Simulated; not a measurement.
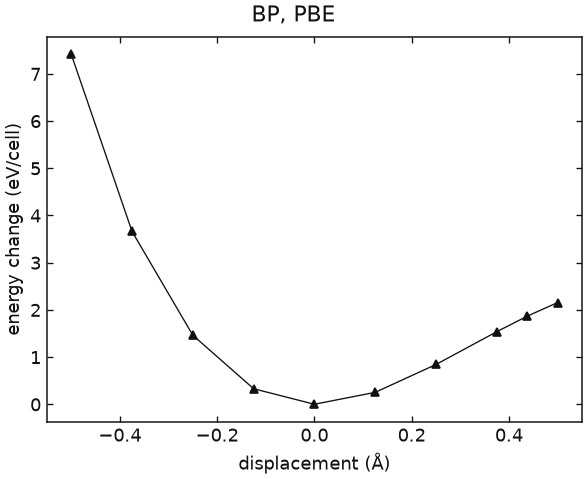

The plot gives the computed energy change against displacement for BP, space group P6_3mc (No. 186).

The given structure:
```
CELL_PARAMETERS angstrom
3.18832 0.00000 0.00000
-1.59416 2.76116 0.00000
0.00000 0.00000 5.29007
ATOMIC_POSITIONS crystal
B 0.66667 0.33333 0.50041
B 0.33333 0.66667 0.00041
P 0.66667 0.33333 0.87459
P 0.33333 0.66667 0.37459
```

Calculation: all atoms of one element of a crystal moved along a line, all else fixed, by plane-wave density functional theory with PAW datasets, free energies less that of the undisturbed cell, pressure positive in compression; scalar-relativistic. Level: PBE, no spin polarisation.

```json
{"setting": "wave cutoff", "value": "420 eV"}
{"setting": "k mesh", "value": "12×12×6"}
{"setting": "occupations", "value": "Gaussian"}
{"setting": "smearing width", "value": "0.05 eV"}
{"setting": "k shift", "value": "(0, 0, 0) (mesh steps)"}
{"setting": "start", "value": "as given"}
{"setting": "moved element", "value": "P"}
{"setting": "direction", "value": "(0, 0, 1) (Cartesian unit vector)"}
```

From this curve and the settings, what does the calculation give for the force along the direction (sum over moved atoms), pressure and gap on the k mesh at the same points?

The force along the direction (sum over moved atoms) goes from 38.2 eV/Å at displacement −0.5000 Å to −4.1 eV/Å at 0.5000 Å, not monotonically, with a low of −5.5 eV/Å at 0.3750 Å, and changes sign near 0.00 Å. The pressure goes from 40.7 GPa at displacement −0.5000 Å to 11.9 GPa at 0.5000 Å, not monotonically, with a low of 1.7 GPa at 0.0000 Å. The gap on the k mesh is closed at 8 of the 10 points and is largest, 1.029 eV, at 0.0000 Å.

| displacement (Å) | force along the direction (sum over moved atoms) (eV/Å) | pressure (GPa) | gap on the k mesh (eV) |
| --- | --- | --- | --- |
| −0.5000 | 38.2 | 40.7 | 0.000 |
| −0.3750 | 23.0 | 18.9 | 0.000 |
| −0.2500 | 12.9 | 7.5 | 0.000 |
| −0.1250 | 5.6 | 2.7 | 0.000 |
| 0.0000 | 0.0 | 1.7 | 1.029 |
| 0.1250 | −3.7 | 3.2 | 0.317 |
| 0.2500 | −5.4 | 6.1 | 0.000 |
| 0.3750 | −5.5 | 9.2 | 0.000 |
| 0.4375 | −5.0 | 10.7 | 0.000 |
| 0.5000 | −4.1 | 11.9 | 0.000 |

Note: gap closes along the scan on a mesh chosen for the insulator; reference crystal is not relaxed.

Run times: 10 of the runs behind this (PBE single point; inputs of 4 atoms) took 3.1 to 8.7 s of wall time each (median 7.7 s), on 1 to 2 threads of Arm Neoverse V1 (where recorded). Some hosts were shared, so the times are rough. The program was a development build.
